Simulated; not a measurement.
# KAgSe: relaxation and properties, part 3 of 4

This session takes KAgSe and sets out to relax cell and atoms, see whether it has a gap, which orbitals make up the states near it and how charge is shared and get the carriers' masses.

DFT r2SCAN, scalar-relativistic, plane waves, PAW.

## (4) Bands, states and charges

input.yaml

```yaml
crystal:
  lattice:
    - [4.5086100418, 0.0, 0.0]
    - [0.0, 4.5086100418, 0.0]
    - [0.0, 0.0, 7.6912035942]
  atoms:
    - { symbol: K, position: [0.0, 0.5, 0.6617445096] }
    - { symbol: K, position: [0.5, 0.0, 0.3382554904] }
    - { symbol: Ag, position: [0.0, 0.0, 0.0] }
    - { symbol: Ag, position: [0.5, 0.5, 0.0] }
    - { symbol: Se, position: [0.0, 0.5, 0.2171072586] }
    - { symbol: Se, position: [0.5, 0.0, 0.7828927414] }
basis:
  ecutwfc: 500
kpoints:
  mp_grid: { grid: [6, 6, 4] }
  band_path:
    path:
      - [[0.0, 0.0, 0.0], [0.0, 0.5, 0.0], [0.5, 0.5, 0.0], [0.0, 0.0, 0.0], [0.0, 0.0, 0.5], [0.0, 0.5, 0.5], [0.5, 0.5, 0.5], [0.0, 0.0, 0.5]]
      - [[0.0, 0.5, 0.0], [0.0, 0.5, 0.5]]
      - [[0.5, 0.5, 0.0], [0.5, 0.5, 0.5]]
    npoints: 14
hamiltonian:
  xc: r2scan
scf:
  occupations: { method: gaussian, width: 0.02 }
  n_extra_bands: 15
output:
  forces: true
  stress: true
  eigenvalues: true
  populations: true
  dos: { projected: true, de: 0.02, nscf_kmesh: { grid: [9, 9, 6] } }
  bader: true
  write_density: true
  write_potential: true
  elf: true
  volumetric_format: npy
```

The run is started by

```sh
> dft run input.yaml --threads 1 --pin off --max-ram 2560MiB --backend cpu --events-out ev --progress --plain --runs-dir out
```

Standard output:

```text
Warning: RAYON_NUM_THREADS=1 ignored (pool sized by the plan → 1); use --threads N
scf.n_extra_bands = 15 over 44 filled bands (N_el = 88.0): the run solves 59 bands
Engine: dft, aarch64-unknown-linux-gnu
Pseudopotentials: kind: paw
Pseudopotential: K, paw, valence charge 9, recommended cutoff 500 eV (meta_gga), K.paw
Pseudopotential: Ag, paw, valence charge 19, recommended cutoff 500 eV (meta_gga), Ag.paw
Pseudopotential: Se, paw, valence charge 16, recommended cutoff 500 eV (meta_gga), Se.paw
Functional definition: r2SCAN
  parameter k0 = 0.174
  parameter k1 = 0.065
  parameter a1 = 4.9479
  exchange = r2scan_x(k0 = k0, k1 = k1, a1 = a1)
  correlation = r2scan_c
Crystal: 6 atoms, lattice volume = 156.343 Å³
Basis set: ecut = 500 eV, 3969 PW (Γ), exchange–correlation on 144×144×240 points (64 copies of the dense FFT grid, shifted against one another)
Bands: 59, of which v1, the nominal top of the filled ones, is band 44 counted from 1 (43 counted from 0)
Symmetry: 16 space group operations
Space group: P4/nmm (ITA 129), of the structure as read, at distance tolerance 5.4e-5 Å
k-points: 30 of 144
Non-local potential: K, projectors of the file, l = 0: 3, l = 1: 2, l = 2: 2
Non-local potential: Ag, projectors of the file, l = 0: 3, l = 1: 2, l = 2: 2, l = 3: 1
Non-local potential: Se, projectors of the file, l = 0: 2, l = 1: 2, l = 2: 3, l = 3: 1
PAW form: soft (Blöchl's): semilocal exchange-correlation on the pseudo side does not see the compensation charge
PAW frozen core: K, regenerated for the run's functional (the file was generated under x = pbe(κ = 0.804, μ = 0.2195149727645171), c = pbe(β = 0.06672455060314922))
PAW frozen core: Ag, regenerated for the run's functional (the file was generated under x = pbe(κ = 0.804, μ = 0.2195149727645171), c = pbe(β = 0.06672455060314922))
PAW frozen core: Se, regenerated for the run's functional (the file was generated under x = pbe(κ = 0.804, μ = 0.2195149727645171), c = pbe(β = 0.06672455060314922))
PAW one-centre angular grid: K, 302 points (default); XC on 160 Gauss nodes
PAW one-centre angular grid: Ag, 590 points (default); XC on 160 Gauss nodes
PAW one-centre angular grid: Se, 590 points (default); XC on 160 Gauss nodes
Initial density: superposition of atomic densities (neutral atoms: chi_scale 0, normalization atom), corrected by the library's trained network
Initial wavefunctions: pseudopotential atomic-orbital guess
Functional: x = r2scan, c = r2scan; τ floored in thin density (d = 2e-4 eV/Å³)
SCF iter   1: F=—  HF=-29253.903607 eV  |F-HF|=—  |Δ(HF+E_count)|=         —  Δρ=6.81e-3  dr2=7.52e-2  dr2_τ=1.17e-2  ethr=1.77e-3  ⟨swp⟩=6.5  Hψ=6912  notcnv=0  defer=83
preconditioner: auto → Resta (q_TF=auto, 2.479 Å⁻¹)  ε∞=3.5  [insulator: Δε(μ)=1.016 eV  Ē_g=13.073 eV  σ=0.020 eV  W_gap=1.00  n_scr=38 (ndim 8)  ℏωp=20.6 eV  f_vac=0.126  D(μ)=0.00/eV (n_scr^D=0)  ε∞_Penn≈3.5]
SCF iter   2: F=—  HF=-29253.918762 eV  |F-HF|=—  |Δ(HF+E_count)|=   1.52e-2  Δρ=3.12e-3  dr2=1.10e-2  dr2_τ=1.57e-3  ethr=8.54e-5  ⟨swp⟩=2.6  Hψ=2772  notcnv=0  defer=279
SCF iter   3: F=—  HF=-29253.918983 eV  |F-HF|=—  |Δ(HF+E_count)|=   2.21e-4  Δρ=1.23e-3  dr2=2.26e-3  dr2_τ=7.65e-5  ethr=1.25e-5  ⟨swp⟩=2.0  Hψ=1818  notcnv=0  defer=279
SCF iter   4: F=—  HF=-29253.918990 eV  |F-HF|=—  |Δ(HF+E_count)|=   6.38e-6  Δρ=2.46e-4  dr2=8.24e-5  dr2_τ=4.70e-6  ethr=2.57e-6  ⟨swp⟩=2.0  Hψ=2196  notcnv=0  defer=279
SCF iter   5: F=—  HF=-29253.919052 eV  |F-HF|=—  |Δ(HF+E_count)|=   6.21e-5  Δρ=5.09e-5  dr2=4.30e-6  dr2_τ=3.33e-7  ethr=9.36e-8  ⟨swp⟩=2.0  Hψ=2171  notcnv=0  defer=279
SCF iter   6: F=—  HF=-29253.919052 eV  |F-HF|=—  |Δ(HF+E_count)|=   1.08e-7  Δρ=1.74e-5  dr2=6.39e-7  dr2_τ=4.88e-8  ethr=4.88e-9  ⟨swp⟩=2.0  Hψ=2571  notcnv=0  defer=279
SCF iter   7: F=-29253.919052 eV  HF=-29253.919052 eV  |F-HF|=3.00e-8  |Δ(HF+E_count)|=   1.02e-7  Δρ=5.40e-6  dr2=5.92e-8  dr2_τ=4.10e-9  ethr=1.14e-10  ⟨swp⟩=15.2  Hψ=13761  notcnv=0
SCF 1 converged in 7 iterations: F = -29253.919052 eV  dr2 = 5.92e-8
NSCF: frozen V_eff on 129 k-points
NSCF: frozen V_eff on 60 k-points
SCF converged after 7 iterations
Free energy (F): -29253.919052 eV
Harris-Foulkes:  -29253.919052 eV  (|F-HF|=3.00e-8)
Internal energy: -29253.919052 eV  (E = F + TS)
E sigma→0 (E₀):  -29253.919052 eV
Fermi energy:    8.191282 eV
--- Per-component energies (eV) ---
  E_band       = -1751.746544
  E_kinetic    = 1804.613186
  E_local      = -14870.264634  (includes V_loc(G=0)·N_el)
  E_nonlocal   = -998.094723
  E_hartree    = 6924.443262
  E_xc         = -820.878307
  E_vxc        = -1108.870735  (∫ρ·V_xc dr)
  E_paw        = -13275.248459  (= ΣΔE_a)
  E_vpaw       = -498.303384  (= ΣTr[D̂ρ^β])
  E_aug_tail   = -0.000298  (compensation charges beyond the density's cutoff)
  E_vtau       = 70.287510  (kinetic-family band-sum trace: ∫τ·v_τ [+ j·A + Jᵃ·Aᵃ] dr)
  E_ewald      = -8013.548546
  E_core_change = -4.940532  (= ΣΔE_core)
  E_smearing   = -0.000000  (= −TS)
  E_closure    = -0.000000  (closes the sum)
  Σ components = -29253.919052   (vs F -29253.919052, Δ=0.00e0)
--- Forces (eV/Å), atoms counted from 1 ---
  atom   1  K      0.00000000     0.00000000     0.00129737
  atom   2  K      0.00000000     0.00000000    -0.00129737
  atom   3  Ag     0.00000000     0.00000000    -0.00000000
  atom   4  Ag     0.00000000     0.00000000     0.00000000
  atom   5  Se     0.00000000     0.00000000    -0.00012045
  atom   6  Se     0.00000000     0.00000000     0.00012045
  max |Σ_I F_I| component: 5.42e-18 eV/Å
--- Stress (GPa, compression-positive) ---
       -0.003446       0.000000       0.000000
        0.000000      -0.003446       0.000000
        0.000000       0.000000      -0.000505
  P = ⅓ Tr σ = -0.0025 GPa (-0.025 kbar)
--- Band table (eV; the first three rows and the last of 30) ---
  k-point 0: bands = ["-85.5624", "-85.5598", "-48.2246", "-48.2246", "-48.2181", "-48.2137", "-48.2004", "-48.2004", "-39.7356", "-39.7356", "-39.7302", "-39.7302", "-39.7302", "-39.7302", "-39.7092", "-39.7091", "-39.7091", "-39.7091", "-23.6307", "-23.6106", "-6.4745", "-6.4199", "-6.3914", "-6.3914", "-6.3167", "-6.3167", "-4.8791", "-4.5550", "3.0467", "3.1994", "3.3250", "3.3250", "3.5075", "4.2143", "4.2143", "4.5311", "4.8389", "5.1251", "5.2768", "6.3205", "6.3205", "7.1188", "7.7213", "7.7213", "8.6610", "10.8161", "11.6934", "12.1597", "12.9630", "12.9630", "13.3797", "14.1631", "14.8024", "14.9289", "15.2667", "15.5347", "16.1365", "16.1365", "16.1526"]
  k-point 1: bands = ["-85.5624", "-85.5598", "-48.2246", "-48.2246", "-48.2182", "-48.2137", "-48.2004", "-48.2004", "-39.7356", "-39.7356", "-39.7302", "-39.7302", "-39.7302", "-39.7302", "-39.7092", "-39.7091", "-39.7091", "-39.7091", "-23.6306", "-23.6107", "-6.4740", "-6.4361", "-6.3918", "-6.3918", "-6.3162", "-6.3162", "-4.8214", "-4.5865", "3.0387", "3.1496", "3.3289", "3.3289", "3.5076", "4.2149", "4.2149", "4.5330", "4.8389", "5.1191", "5.2768", "6.3072", "6.3072", "6.9206", "7.7086", "7.7086", "9.2452", "10.9192", "11.4746", "11.7735", "13.2034", "13.2802", "13.2802", "14.7574", "14.8731", "15.2549", "15.3428", "15.3428", "15.3942", "15.5955", "16.4955"]
  k-point 2: bands = ["-85.5624", "-85.5598", "-48.2246", "-48.2246", "-48.2182", "-48.2137", "-48.2004", "-48.2004", "-39.7356", "-39.7356", "-39.7302", "-39.7302", "-39.7302", "-39.7302", "-39.7092", "-39.7091", "-39.7091", "-39.7091", "-23.6305", "-23.6108", "-6.4691", "-6.4565", "-6.3922", "-6.3922", "-6.3158", "-6.3158", "-4.7303", "-4.6518", "3.0560", "3.0750", "3.3328", "3.3328", "3.5076", "4.2156", "4.2156", "4.5349", "4.8389", "5.1088", "5.2768", "6.2940", "6.2940", "6.7965", "7.6962", "7.6962", "9.9991", "10.9544", "11.1941", "11.2966", "13.1867", "14.0005", "14.0005", "14.3333", "14.3333", "14.7181", "15.5407", "15.6311", "15.6510", "16.1090", "16.3974"]
  k-point 29: bands = ["-85.5611", "-85.5611", "-48.2270", "-48.2270", "-48.2159", "-48.2159", "-48.1984", "-48.1984", "-39.7355", "-39.7355", "-39.7303", "-39.7303", "-39.7302", "-39.7302", "-39.7091", "-39.7091", "-39.7091", "-39.7091", "-23.6151", "-23.6151", "-6.4709", "-6.4709", "-6.4117", "-6.4117", "-6.3636", "-6.3636", "-4.5462", "-4.5462", "3.2085", "3.2085", "3.9652", "3.9652", "4.0468", "4.0468", "4.0628", "4.0628", "4.6128", "4.6128", "5.6357", "5.6357", "5.8552", "5.8552", "5.9676", "5.9676", "11.8312", "11.8312", "12.3109", "12.3109", "12.4446", "12.4446", "14.3828", "14.3828", "16.2377", "16.2377", "16.7517", "16.7517", "16.7700", "16.7700", "16.8078"]
--- Löwdin populations: 6 sites ---
  site symbol       q [e]
     0      K      8.2932
     1      K      8.2932
     2     Ag     18.5163
     3     Ag     18.5163
     4     Se     17.0089
     5     Se     17.0089
  spilling = 0.004126 (of n_electrons = 88.000000)
--- Bader charges: 6 sites ---
  site symbol  charge [e]  shift [e]
     0      K      0.7796     0.0000
     1      K      0.7796     0.0000
     2     Ag      0.2419     0.0003
     3     Ag      0.2419     0.0003
     4     Se     -1.0214     0.0003
     5     Se     -1.0214     0.0003
  estimated error of the sums over rays = 3.4e-4 e
```

Wall time 2.3 min (1 thread of Arm Neoverse V2, shared host); peak memory 1.2 GiB.

Site by site:

```csv
atom,Löwdin electrons,Bader charge (e),Bader volume (Å³)
K1,8.29,+0.78,22.0
K2,8.29,+0.78,22.0
Ag3,18.52,+0.24,20.5
Ag4,18.52,+0.24,20.5
Se5,17.01,-1.02,35.7
Se6,17.01,-1.02,35.7
```

The Löwdin counts miss 0.36 of the 88 electrons, which the atomic orbitals do not span, so they are no charges.

From bands.tsv, the levels nearest the gap at the path's corners, in eV from the valence-band top:

```tsv
point	band 41	band 42	band 43	band 44	band 45	band 46	band 47	band 48
Γ	-1.40	-0.60	0.00	0.00	0.94	3.09	3.97	4.44
X	-1.07	-1.07	-0.58	-0.58	3.06	3.06	4.55	4.55
M	-1.85	-1.85	-1.76	-1.76	3.16	3.16	3.79	3.79
Γ	-1.40	-0.60	0.00	0.00	0.94	3.09	3.97	4.44
Z	-1.43	-0.93	-0.03	-0.03	2.28	3.23	3.47	3.58
R	-0.81	-0.81	-0.60	-0.60	2.62	2.62	4.71	4.71
A	-1.87	-1.87	-1.75	-1.75	4.11	4.11	4.59	4.59
Z	-1.43	-0.93	-0.03	-0.03	2.28	3.23	3.47	3.58
X	-1.07	-1.07	-0.58	-0.58	3.06	3.06	4.55	4.55
R	-0.81	-0.81	-0.60	-0.60	2.62	2.62	4.71	4.71
M	-1.85	-1.85	-1.76	-1.76	3.16	3.16	3.79	3.79
A	-1.87	-1.87	-1.75	-1.75	4.11	4.11	4.59	4.59
```

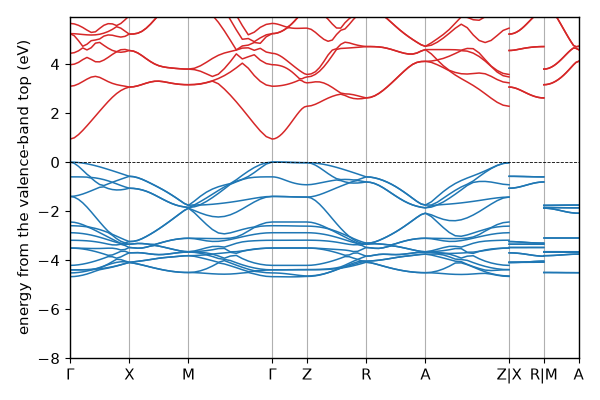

Bands along the path; filled bands blue, empty bands red. Deeper bands lie below the window drawn.

Counts of states by energy window (eV from the valence-band top), total and by projection:

| from | to | total | K 4s | Ag 5s | Ag 4d | Se 4p |
| --- | --- | --- | --- | --- | --- | --- |
| -4 | -3 | 12.95 | 0.08 | 0.25 | 10.86 | 1.64 |
| -3 | -2 | 3.71 | 0.11 | 0.24 | 1.84 | 1.40 |
| -2 | -1 | 4.05 | 0.06 | 0.10 | 1.15 | 2.59 |
| -1 | 0 | 4.18 | 0.07 | 0.01 | 0.98 | 2.96 |
| 0 | 1 | 0.01 | 0.00 | 0.00 | 0.00 | 0.01 |
| 1 | 2 | 0.15 | 0.05 | 0.03 | 0.00 | 0.03 |
| 2 | 3 | 1.21 | 0.24 | 0.47 | 0.01 | 0.26 |
| 3 | 4 | 3.12 | 0.52 | 1.12 | 0.02 | 0.37 |
| 4 | 5 | 3.92 | 0.79 | 0.47 | 0.03 | 0.30 |
| 5 | 6 | 3.97 | 0.49 | 0.25 | 0.02 | 0.25 |

A further 63 or so states lie below the table's range.

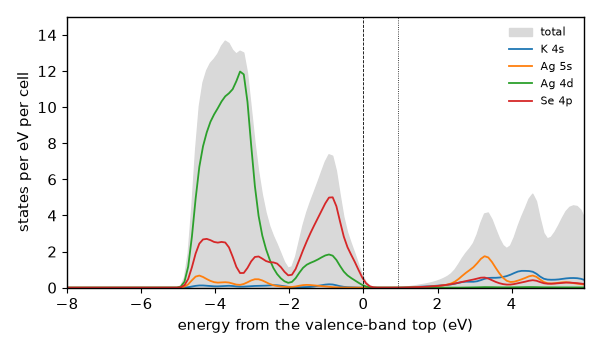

Total and projected density of states, smoothed over about 0.40 eV. The dotted line marks the lowest empty level found on the path.

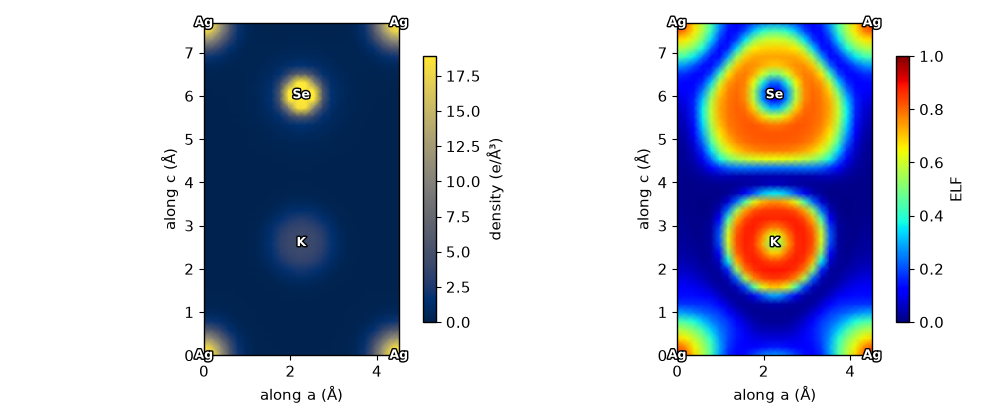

Density (left) and ELF (right) in a lattice plane of the grid's cell (edges 4.51 and 7.69 Å, at 0.000 of the third edge), which holds K and Ag and Se. Only atoms in the plane are labelled; the density scale stops at 18.91 e/Å³. Both are smooth fields of the valence electrons: close to the nuclei they are not physical.

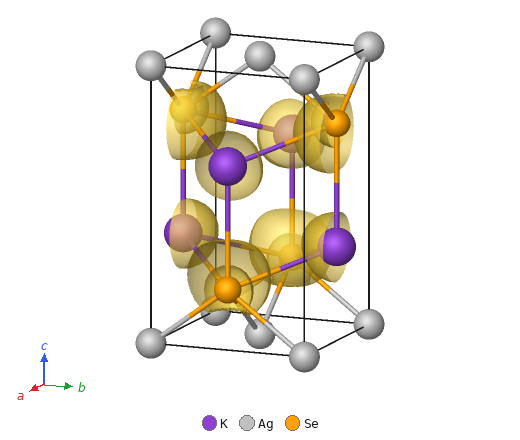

Surface of ELF = 0.76, drawn in one cell.

The highest ELF values outside the cores: 0.82 beside Se, off the lines to its neighbours, 0.9 Å from Se.

(Continued in part 4 of 4.)
